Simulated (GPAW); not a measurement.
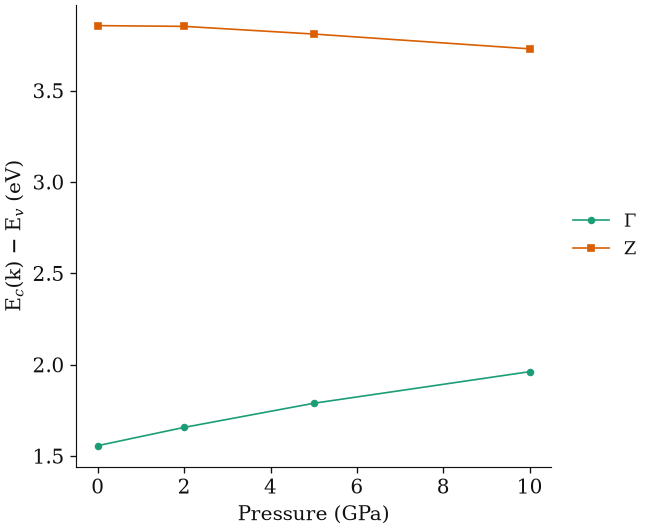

Lowest conduction level at each named k point, counted from the valence-band top at Γ.

System: Zn₂SeS, space group P-4m2, 4 atoms in the cell. Cell and atoms are relaxed at each pressure; at 0 GPa, a = 3.887 Å, c = 5.488 Å (tetragonal axes). Level of theory: PBEsol, PAW data sets generated in the run's folder for this functional, no spin polarisation, no spin-orbit coupling, 5×5×4 k mesh, 600 eV cutoff, Fermi-Dirac smearing of 0.05 eV; code GPAW 26.7.0.

> How does each level move from 0 GPa to 10 GPa?

Γ rises by 0.40 eV and Z falls by 0.13 eV.

> Which of these conduction levels is lowest, and does that change?

The lowest is the one at Γ, over the whole range, so among these points the gap stays direct.

> What are the pressure coefficients?

Straight lines through the points have slopes of +40 at Γ and −13 at Z (meV per GPa).

The values:
```
pressure  Γ (eV)  Z (eV)  volume (Å³/atom)
   0 GPa    1.56    3.86             20.73
   2 GPa    1.66    3.85             20.20
   5 GPa    1.79    3.81             19.51
  10 GPa    1.96    3.73             18.58
```

Later steps reuse the first step's grids. Spin-orbit coupling is left out, which matters for Se. LDA, GGA and most meta-GGA functionals understate gaps. The cell comes from a database of computed structures, and whether it is the stable form of this composition wasn't checked.

Cost: 4 timed runs behind this (PBEsol cell relaxation; inputs of 4 atoms) needed 2.2 to 5.1 min of wall time each, on one thread of Arm Neoverse N1. The hosts were shared with other jobs, which can slow a run.
